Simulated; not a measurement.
Nudged elastic band, with input and output: LiW4S8 (part 2 of 2)

Continued. System: LiW4S8 (defect cell, 13 atoms in the cell). Method: DFT PBE, scalar-relativistic, plane waves, PAW, no spin polarisation; cutoff 420 eV, 3×3×3 k-mesh, Gaussian smearing of 0.02 eV. The structure derives from a Materials Project entry. It belongs to a series of runs on one base structure; here: climbing-image band for the jump of Li by 3.19 A.

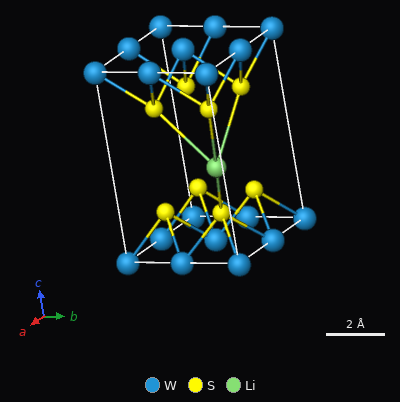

Fig. 1: The starting structure (ball-and-stick view of the cell of the calculation, seen slightly off an axis). An atom can appear more than once, as a periodic image.

**Output, continued**
```
  k-point 0: bands = ["-65.4359", "-65.3966", "-65.3645", "-65.3579", "-37.8411", "-29.8495", "-29.8461", "-29.8438", "-29.7378", "-29.6717", "-29.6189", "-29.6084", "-29.5985", "-29.5837", "-29.5747", "-29.5163", "-29.5125", "-6.3025", "-4.7764", "-4.2478", "-4.2066", "-4.1880", "-3.9789", "-3.9492", "-3.8970", "1.8481", "1.9704", "2.0027", "2.0061", "3.1810", "3.2112", "3.2371", "3.9216", "3.9960", "4.0407", "5.0953", "5.1118", "5.1250", "5.7160", "5.7231", "5.9366", "5.9476", "6.1029", "6.2691", "6.8894", "6.8925", "7.0397", "7.1306", "7.2246", "7.4862", "7.5111", "7.5153", "7.9906", "11.2371", "11.2470", "11.3247", "11.3418", "11.3549", "11.4270", "11.4513", "11.6800", "11.7473", "11.7773", "11.8626", "12.1139", "12.1417", "13.0144"]
  k-point 1: bands = ["-65.4359", "-65.3966", "-65.3645", "-65.3579", "-37.8411", "-29.8495", "-29.8460", "-29.8438", "-29.7378", "-29.6717", "-29.6189", "-29.6084", "-29.5985", "-29.5837", "-29.5747", "-29.5163", "-29.5125", "-6.2915", "-4.7981", "-4.2508", "-4.2114", "-4.1924", "-3.9740", "-3.9471", "-3.8930", "1.8786", "1.9928", "1.9972", "2.0608", "3.2113", "3.2446", "3.2759", "3.8959", "3.9345", "3.9781", "5.0895", "5.1061", "5.1209", "5.7153", "5.7214", "5.7764", "5.9938", "6.0111", "6.1840", "6.8919", "6.8967", "7.0523", "7.1464", "7.2352", "7.4553", "7.4929", "7.4957", "8.3611", "11.2489", "11.2505", "11.3255", "11.3444", "11.3558", "11.4322", "11.4529", "11.6074", "11.6449", "11.6526", "12.0602", "12.2985", "12.3719", "12.8742"]
  k-point 2: bands = ["-65.4353", "-65.3966", "-65.3632", "-65.3598", "-37.8411", "-29.8073", "-29.8060", "-29.7688", "-29.7322", "-29.6740", "-29.6494", "-29.6355", "-29.6084", "-29.6017", "-29.5867", "-29.5669", "-29.5319", "-5.8710", "-4.8712", "-4.5899", "-4.2842", "-4.2239", "-4.1344", "-3.9518", "-3.9132", "2.3856", "2.5162", "2.5409", "2.6963", "3.2186", "3.2354", "3.7748", "3.8688", "4.1212", "4.1423", "4.6991", "4.8312", "4.8822", "5.2624", "5.4458", "5.6018", "5.6211", "6.1258", "6.1456", "6.2070", "6.3054", "6.3541", "6.8545", "6.9101", "7.2568", "7.8163", "7.8846", "7.9666", "10.4101", "10.7222", "10.9480", "10.9673", "11.0820", "11.1177", "11.2483", "11.7265", "11.7815", "11.8266", "11.8780", "11.9238", "11.9834", "12.7217"]
  k-point 13: bands = ["-65.4351", "-65.3963", "-65.3639", "-65.3595", "-37.8411", "-29.7671", "-29.7408", "-29.7337", "-29.7297", "-29.7062", "-29.6883", "-29.6696", "-29.6108", "-29.6042", "-29.5783", "-29.5739", "-29.5693", "-5.1675", "-5.1571", "-5.0894", "-4.3307", "-4.3052", "-4.2660", "-3.8716", "-3.7822", "2.7053", "3.0223", "3.0613", "3.1317", "3.1975", "3.7088", "3.7911", "3.8387", "3.9484", "4.3374", "4.4267", "4.4781", "4.5510", "4.9441", "4.9533", "5.0553", "5.1075", "5.8363", "6.1047", "6.1968", "6.3021", "6.8105", "6.8467", "6.9446", "7.5603", "7.5802", "7.6485", "8.5192", "10.0329", "10.1906", "10.3369", "10.5204", "11.0854", "11.1234", "11.1742", "11.2846", "11.3712", "11.4845", "11.5607", "12.2766", "12.7381", "12.7940"]
this run last wrote the band of iteration 9 to [file]
--- NEB band (7 images, 9 band iterations, 319 SCF iterations) ---
  forward barrier  = 0.058443 eV
  backward barrier = 0.058443 eV
  lagrangian_above_aufbau_ev (what the smearing adds, to first order; not taken off the barriers): saddle image -0.001357 eV, end points -0.001794 and -0.001794 eV
  climbing image's point = of an order that was not read
  energies are F+E_penalty+E_count in eV, relative to image 0
  image     s (Å)  Δ vs image 0  max|band force component| (eV/Å)
      0    0.0000      0.000000                                 —
      1    0.5820      0.023289                          4.698e-3
      2    1.1641      0.056963                          4.956e-3
  *   3    1.7461      0.058443                          2.142e-2
      4    2.3371      0.056993                          4.886e-3
      5    2.9280      0.022813                          6.230e-3
      6    3.5191     -0.000000                                 —
  climbing-image geometry (image 3):
  cell:  # Å, volume = 263.1099 Å³
    - [3.187747423, 5.5213404984, 0.0]
    - [6.375494846, 0.0, 0.0]
    - [3.187747423, 1.8404468328, -7.4744429926]
  atoms:
    - { symbol: W, position: [-0.0037716692107743754, 0.0035098805217473328, 0.9970065083749742] }
    - { symbol: W, position: [-0.00416789013798885, 0.5044300536141697, 0.9970190956898459] }
    - { symbol: W, position: [0.48255622328296716, 0.009087627421785371, 0.9999765829434162] }
    - { symbol: W, position: [0.482231885398109, 0.5107980358562609, 0.9978578723077873] }
    - { symbol: S, position: [0.39615225741104215, 0.408408996405342, 0.7848214545548098] }
    - { symbol: S, position: [0.3962395408883056, 0.9118548069246157, 0.7845311032168583] }
    - { symbol: S, position: [0.8909291207983863, 0.4107376042243886, 0.7884904486666149] }
    - { symbol: S, position: [0.8888094128743891, 0.9114808938804524, 0.7892559201262437] }
    - { symbol: S, position: [0.24944023718255828, 0.27150591843132493, 0.21367884729068373] }
    - { symbol: S, position: [0.24931066498092894, 0.7664388689477766, 0.2139364695733251] }
    - { symbol: S, position: [0.7531587218297183, 0.27114705846199855, 0.2054029022134023] }
    - { symbol: S, position: [0.755067624636005, 0.7686735778104454, 0.20867245456399341] }
    - { symbol: Li, position: [0.9894700375663537, 0.5266545262996908, 0.4602680603780453] }
```

**The last band as extended XYZ (Å, eV, eV/Å)**
```
13
Lattice="3.1877 5.5213 0.0000 6.3755 0.0000 0.0000 3.1877 1.8404 -7.4744" Properties=species:S:1:pos:R:3:forces:R:3 image=0 energy=-48970.71965
W     3.1959    1.8438   -7.4312   -0.0061  -0.0023   0.0004
W     6.3763    1.8894   -7.4671    0.0077   0.0005   0.0035
W     4.8260    4.5774   -7.4671    0.0012   0.0056   0.0024
W     7.9351    4.5824   -7.4672   -0.0029  -0.0044   0.0049
S     6.3812    3.6835   -5.8595   -0.0013  -0.0003  -0.0040
S     9.5672    3.7156   -5.8776   -0.0003  -0.0051  -0.0037
S     8.0019    6.4272   -5.8760   -0.0065   0.0040  -0.0055
S    11.1339    6.4279   -5.8813    0.0022   0.0019  -0.0005
S     3.1936    1.8430   -1.6060   -0.0030  -0.0002   0.0029
S     6.3789    1.8367   -1.5576    0.0038   0.0063   0.0021
S     4.7802    4.6061   -1.5587    0.0077  -0.0019   0.0010
S     7.9791    4.6070   -1.5541   -0.0035  -0.0037   0.0010
Li    9.5580    5.5242   -3.4878    0.0012  -0.0005  -0.0044
13
Lattice="3.1877 5.5213 0.0000 6.3755 0.0000 0.0000 3.1877 1.8404 -7.4744" Properties=species:S:1:pos:R:3:forces:R:3 image=1 energy=-48970.69636
W     3.1943    1.8183   -7.4289   -0.0069   0.0035   0.0034
W     6.3749    1.8646   -7.4565   -0.0023   0.0017  -0.0007
W     4.8274    4.5555   -7.4640   -0.0051   0.0045   0.0011
W     7.9324    4.5614   -7.4561   -0.0045   0.0012  -0.0048
S     6.3780    3.6607   -5.8499   -0.0026   0.0027  -0.0006
S     9.5719    3.6871   -5.8769   -0.0061   0.0050   0.0014
S     7.9976    6.4068   -5.8695   -0.0022  -0.0004   0.0039
S    11.1398    6.4030   -5.8775   -0.0064   0.0017   0.0014
S     3.2004    1.8149   -1.5995   -0.0087   0.0026   0.0024
S     6.3688    1.8154   -1.5516    0.0000   0.0007   0.0013
S     4.7798    4.5831   -1.5441   -0.0060   0.0054  -0.0026
S     7.9717    4.5910   -1.5511   -0.0022   0.0010   0.0004
Li    9.0390    5.8025   -3.5656    0.0530  -0.0295  -0.0066
13
Lattice="3.1877 5.5213 0.0000 6.3755 0.0000 0.0000 3.1877 1.8404 -7.4744" Properties=species:S:1:pos:R:3:forces:R:3 image=2 energy=-48970.66269
W     3.1863    1.8007   -7.4416   -0.0055  -0.0016   0.0048
W     6.3796    1.8456   -7.4552    0.0020   0.0022  -0.0015
W     4.8284    4.5306   -7.4690    0.0013   0.0038  -0.0047
W     7.9313    4.5315   -7.4554   -0.0043  -0.0008  -0.0010
S     6.3730    3.6406   -5.8456   -0.0029  -0.0001   0.0016
S     9.5751    3.6570   -5.8855   -0.0006   0.0042   0.0010
S     7.9838    6.3910   -5.8854    0.0011   0.0001   0.0005
S    11.1481    6.3800   -5.8868   -0.0054  -0.0016   0.0009
S     3.2092    1.7862   -1.6096   -0.0008  -0.0016   0.0013
S     6.3648    1.7978   -1.5591   -0.0028  -0.0009   0.0028
S     4.7837    4.5578   -1.5383   -0.0019   0.0019  -0.0024
S     7.9650    4.5681   -1.5571   -0.0021   0.0040   0.0014
Li    8.5164    6.0772   -3.5025    0.0220  -0.0096  -0.0045
13
Lattice="3.1877 5.5213 0.0000 6.3755 0.0000 0.0000 3.1877 1.8404 -7.4744" Properties=species:S:1:pos:R:3:forces:R:3 image=3 energy=-48970.66120
W     3.1886    1.8141   -7.4521   -0.0131   0.0102  -0.0197
W     6.3810    1.8119   -7.4522    0.0145  -0.0073  -0.0190
W     4.7839    4.5048   -7.4743   -0.0088   0.0115  -0.0109
W     7.9747    4.4991   -7.4584    0.0150   0.0000   0.0214
S     6.3685    3.6317   -5.8661   -0.0030  -0.0132   0.0030
S     9.5775    3.6317   -5.8639    0.0010  -0.0141  -0.0011
S     7.9722    6.3703   -5.8935   -0.0008   0.0157  -0.0045
S    11.1604    6.3600   -5.8992   -0.0008   0.0115   0.0127
S     3.2073    1.7705   -1.5971    0.0158   0.0007   0.0025
S     6.3631    1.7703   -1.5991   -0.0156   0.0029   0.0102
S     4.7843    4.5365   -1.5353    0.0006  -0.0200  -0.0036
S     7.9728    4.5530   -1.5597   -0.0018  -0.0029   0.0193
Li    7.9791    6.3103   -3.4402   -0.0030   0.0051  -0.0102
13
Lattice="3.1877 5.5213 0.0000 6.3755 0.0000 0.0000 3.1877 1.8404 -7.4744" Properties=species:S:1:pos:R:3:forces:R:3 image=4 energy=-48970.66266
W     3.1914    1.8451   -7.4556   -0.0012   0.0017   0.0022
W     6.3849    1.7997   -7.4416    0.0054   0.0006   0.0044
W     4.7423    4.5308   -7.4690    0.0012   0.0026  -0.0047
W     8.0154    4.5315   -7.4554    0.0026  -0.0019  -0.0001
S     6.3714    3.6565   -5.8858   -0.0004   0.0045  -0.0006
S     9.5734    3.6400   -5.8458    0.0041   0.0017   0.0017
S     7.9625    6.3908   -5.8853   -0.0003   0.0003  -0.0015
S    11.1743    6.3799   -5.8865    0.0039  -0.0026  -0.0005
S     3.2062    1.7974   -1.5587    0.0020   0.0001   0.0050
S     6.3620    1.7861   -1.6096   -0.0004  -0.0027  -0.0006
S     4.7874    4.5575   -1.5386    0.0014   0.0024  -0.0018
S     7.9816    4.5678   -1.5577    0.0023   0.0047   0.0026
Li    7.4294    6.0810   -3.5015   -0.0207  -0.0114  -0.0062
13
Lattice="3.1877 5.5213 0.0000 6.3755 0.0000 0.0000 3.1877 1.8404 -7.4744" Properties=species:S:1:pos:R:3:forces:R:3 image=5 energy=-48970.69684
W     3.1963    1.8649   -7.4567    0.0045   0.0005  -0.0004
W     6.3777    1.8181   -7.4289    0.0040   0.0056   0.0036
W     4.7439    4.5562   -7.4639    0.0066   0.0024   0.0009
W     8.0148    4.5616   -7.4560    0.0021   0.0020  -0.0063
S     6.3750    3.6871   -5.8770    0.0068   0.0063   0.0011
S     9.5691    3.6608   -5.8499    0.0025   0.0036   0.0001
S     7.9493    6.4072   -5.8696    0.0021  -0.0017   0.0038
S    11.1829    6.4033   -5.8772    0.0073   0.0008   0.0025
S     3.2026    1.8157   -1.5513   -0.0001  -0.0004   0.0020
S     6.3713    1.8154   -1.5995    0.0090   0.0017   0.0020
S     4.7917    4.5833   -1.5441    0.0060   0.0065  -0.0021
S     7.9755    4.5911   -1.5515    0.0017   0.0021  -0.0003
Li    6.9008    5.7996   -3.5657   -0.0525  -0.0294  -0.0068
13
Lattice="3.1877 5.5213 0.0000 6.3755 0.0000 0.0000 3.1877 1.8404 -7.4744" Properties=species:S:1:pos:R:3:forces:R:3 image=6 energy=-48970.71965
W     3.1885    1.8894   -7.4671    0.0077   0.0005   0.0035
W     6.3837    1.8438   -7.4312   -0.0061  -0.0023   0.0004
W     4.7474    4.5824   -7.4672   -0.0029  -0.0044   0.0049
W     8.0137    4.5774   -7.4671    0.0012   0.0056   0.0024
S     6.3794    3.7156   -5.8776   -0.0004  -0.0051  -0.0037
S     9.5689    3.6835   -5.8595   -0.0013  -0.0003  -0.0040
S     7.9461    6.4279   -5.8813    0.0022   0.0019  -0.0005
S    11.1897    6.4272   -5.8760   -0.0065   0.0040  -0.0055
S     3.1911    1.8367   -1.5576    0.0038   0.0063   0.0021
S     6.3814    1.8430   -1.6060   -0.0030  -0.0002   0.0029
S     4.7914    4.6070   -1.5541   -0.0035  -0.0037   0.0010
S     7.9680    4.6061   -1.5587    0.0077  -0.0019   0.0010
Li    6.3703    5.5242   -3.4878    0.0012  -0.0005  -0.0044
```

This output came from the following input.

**Input**
```yaml
crystal:
  lattice:
    - [3.187747423, 5.5213404984, 0.0]
    - [6.375494846, 0.0, 0.0]
    - [3.187747423, 1.8404468328, -7.4744429926]
  atoms:
    - { symbol: W, position: [0.0025433316, 0.0029025082, 0.9942098079] }
    - { symbol: W, position: [0.0091854339, 0.4960201952, 0.9990154346] }
    - { symbol: W, position: [0.4960254206, 0.0094316002, 0.9990211147] }
    - { symbol: W, position: [0.4969307871, 0.4966528999, 0.9990252939] }
    - { symbol: S, position: [0.4058313372, 0.4060072188, 0.7839347791] }
    - { symbol: S, position: [0.4108405498, 0.902021097, 0.7863555215] }
    - { symbol: S, position: [0.9020115711, 0.4110269934, 0.7861486517] }
    - { symbol: S, position: [0.9019173447, 0.9019670192, 0.7868501465] }
    - { symbol: S, position: [0.2621812862, 0.2624008748, 0.2148666914] }
    - { symbol: S, position: [0.2631830965, 0.7647405427, 0.208390069] }
    - { symbol: S, position: [0.7647133427, 0.2631558965, 0.2085431915] }
    - { symbol: S, position: [0.7650848996, 0.7650265045, 0.2079206134] }
    - { symbol: Li, position: [0.8449777665, 0.8433744984, 0.4666364047] }
basis:
  ecutwfc: 420
  xc_grid: 2
kpoints:
  mp_grid: { grid: [3, 3, 3], shift: [0.0, 0.0, 0.0] }
hamiltonian:
  xc: pbe
scf:
  occupations: { method: gaussian, width: 0.02 }
output:
  forces: true
neb:
  images: 5
  f_tol: 0.05
  max_iterations: 70
  order_check: false
  final_atoms:
    - { symbol: W, position: [0.0091854339, -0.0039798048, 0.9990154346] }
    - { symbol: W, position: [0.0025433316, 0.5029025082, 0.9942098079] }
    - { symbol: W, position: [0.4969307871, -0.0033471001, 0.9990252939] }
    - { symbol: W, position: [0.4960254206, 0.5094316002, 0.9990211147] }
    - { symbol: S, position: [0.4108405498, 0.402021097, 0.7863555215] }
    - { symbol: S, position: [0.4058313372, 0.9060072188, 0.7839347791] }
    - { symbol: S, position: [0.9019173447, 0.4019670192, 0.7868501465] }
    - { symbol: S, position: [0.9020115711, 0.9110269934, 0.7861486517] }
    - { symbol: S, position: [0.2631830965, 0.2647405427, 0.208390069] }
    - { symbol: S, position: [0.2621812862, 0.7624008748, 0.2148666914] }
    - { symbol: S, position: [0.7650848996, 0.2650265045, 0.2079206134] }
    - { symbol: S, position: [0.7647133427, 0.7631558965, 0.2085431915] }
    - { symbol: Li, position: [0.8449777665, 0.3433744984, 0.4666364047] }
```

Launch command:
```bash
dft run input.yaml --threads 4 --pin off --max-ram 10240MiB --backend cpu --events-out ev --progress --plain --runs-dir out
```

**Key numbers**

- outcome: converged
- barrier, forward: 0.058 eV
- barrier, backward: 0.058 eV
- electrons treated: 107
- hardware: 4 threads of Arm Neoverse V1, 24 GiB of memory available, shared host
- wall time: 6.9 min (CPU time 18 min)
- peak memory: 1.7 GiB

Spin–orbit coupling is left out, which matters for W. The cell holds an odd number of electrons but the run has no spin polarisation, so a band is left half filled. The order of the saddle point was not checked.
